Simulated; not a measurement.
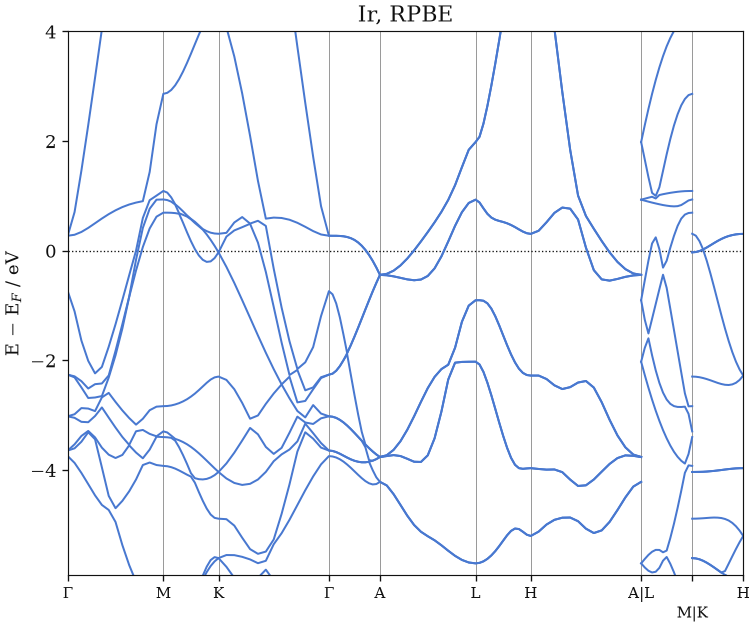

Band structure of hcp Ir, space group P6_3/mmc, 2 atoms in the cell (a = 2.751 Å, c = 4.462 Å (hexagonal axes)). Method: RPBE, built-in PAW, no spin polarisation, no spin-orbit coupling, 11×11×6 k mesh, 420 eV cutoff, Fermi-Dirac smearing of 0.05 eV. Energies are counted from the Fermi level.

A metal: bands cross the Fermi level along this path. At H the nearest levels lie 2.28 eV below and 0.31 eV above the Fermi level.

Spin-orbit coupling is left out, which matters for Ir. The PAW data sets were made with another functional. This isn't the form of Ir at room conditions, which is fcc. Bands are joined in order of energy, so crossings between the computed points show as kinks or gaps.

Run time: the RPBE band structure behind this (2 atoms in its input) took 2.1 s of wall time on 2 threads of Arm Neoverse V2, with a peak memory of 0.33 GiB. The host was shared with other jobs. The program was a development build.
